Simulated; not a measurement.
WO₃: several calculations on one system

## 1. One mode

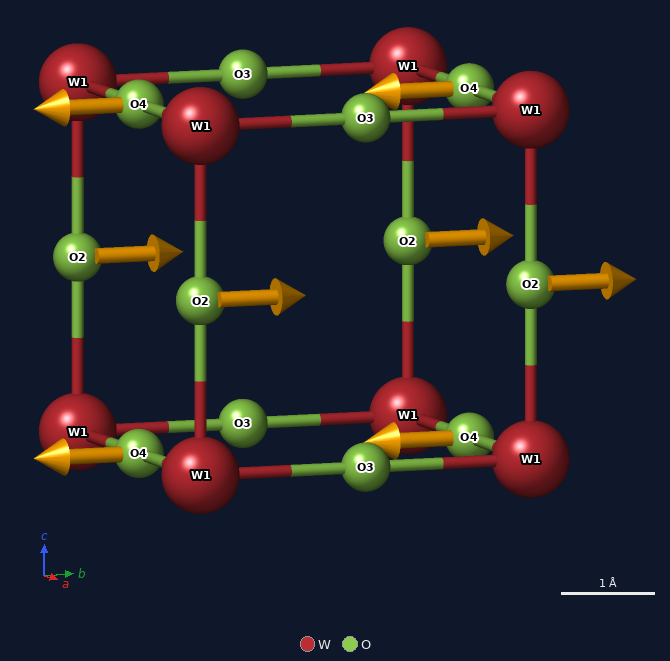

One vibrational mode of solid WO3 relaxed at 7 GPa at the zone centre. Displacements are drawn as orange arrows; their common scale and sign are arbitrary. The picture is a ball-and-stick view of the cell of the calculation, seen slightly off an axis.

Computed with DFT PBE, scalar-relativistic, plane waves, PAW. Settings: plane-wave cutoff 420 eV; k-point mesh 8 × 8 × 8; occupations fixed; target pressure 7 GPa; no spin polarisation.

Frequencies are those without the non-analytic (LO–TO) term.

Q: Describe the mode and give its frequency.

A: This is the T₂u mode (triply degenerate; one member of the set is drawn) at 26.1 meV, optical level 2 of 3, counted from below (1 lower level is imaginary, so the structure is unstable), silent by symmetry (neither infrared- nor Raman-active). The W atoms stay at rest; all motion is along b; atoms of one kind move against one another, with no net shift of their sublattice; the O–W bond lengths don't change to first order, so for these it is a bending, tilting or sliding motion.

## 2. Softest mode

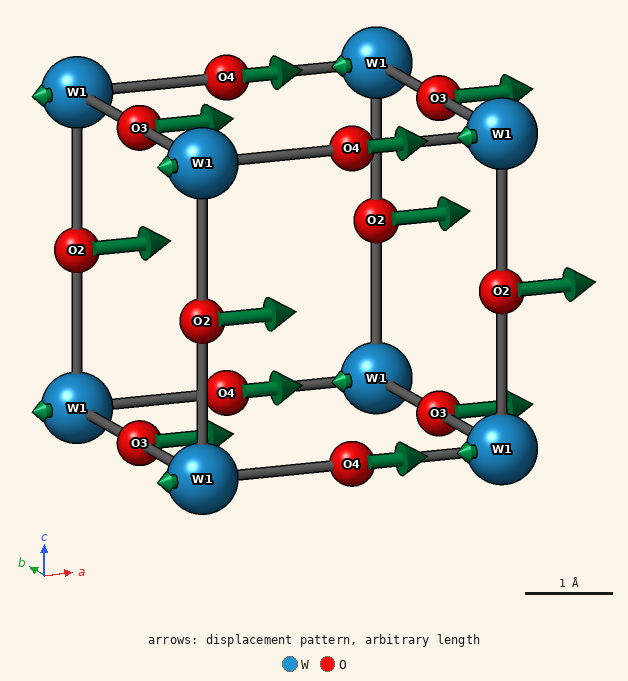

The lowest optical mode of crystalline WO₃ relaxed at 18 GPa, space group Pm-3m (No. 221), at the zone centre. The green arrows are the displacements of the atoms (eigenvector over the root of the mass), of arbitrary overall length and sign. Style: ball-and-stick. Shown: the cell of the calculation, slightly off an axis.

Method: DFT PBE, scalar-relativistic, plane waves, PAW. (plane-wave cutoff 420 eV; k-point mesh 8 × 8 × 8; occupations fixed; target pressure 18 GPa; no spin polarisation)

Frequencies are those without the non-analytic (LO–TO) term.

Q: Is the structure stable against all modes at this point?

A: No. This is the T₁u mode (triply degenerate; one member of the set is drawn) at 244i cm⁻¹, the lowest optical level, infrared-active by symmetry. All motion is along a; it stretches the shortest O–W bonds (1.87 Å); the kinetic energy is shared as O 80 %, W 20 %. The frequency is imaginary, so the structure is unstable against this distortion. Freezing in the drawn pattern lowers the space group from Pm-3m to P4mm (No. 99). Its infrared intensity is 260 (D/Å)²/amu for the set.

## 3. Softest mode

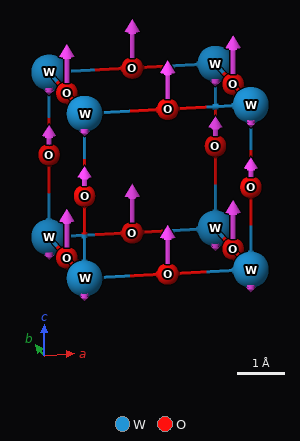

The lowest optical mode of a crystal of WO3 relaxed at 35 GPa, space group Pm-3m (No. 221), at the zone centre. Displacements are drawn as pink arrows; their common scale and sign are arbitrary. The picture is a ball-and-stick view of the cell of the calculation, seen slightly off an axis.

Theory: DFT PBE, scalar-relativistic, plane waves, PAW. Set-up: plane-wave cutoff 420 eV; k-point mesh 8 × 8 × 8; occupations fixed; target pressure 35 GPa; no spin polarisation.

Frequencies are those without the non-analytic (LO–TO) term.

Is the structure stable against all modes at this point?

Answer. No. This is the T₁u mode (triply degenerate; one member of the set is drawn) at 247i cm⁻¹, the lowest optical level, infrared-active by symmetry. All motion is along c; the kinetic energy is shared as O 80 %, W 20 %. The frequency is imaginary, so the structure is unstable against this distortion. Freezing in the drawn pattern lowers the space group from Pm-3m to P4mm (No. 99). Its infrared intensity is 200 (D/Å)²/amu for the set.

Timing: 3 timed runs behind this (PBE phonon) took 1.8 to 1.9 min of wall time each, on one thread of Intel Xeon Platinum 8259CL (Skylake/Cascade Lake). Launch command: `dft run input.yaml --threads 1 --pin off --max-ram 3072MiB --backend cpu --events-out ev --progress --plain --runs-dir out`. The hosts were shared, and the program was a development build.
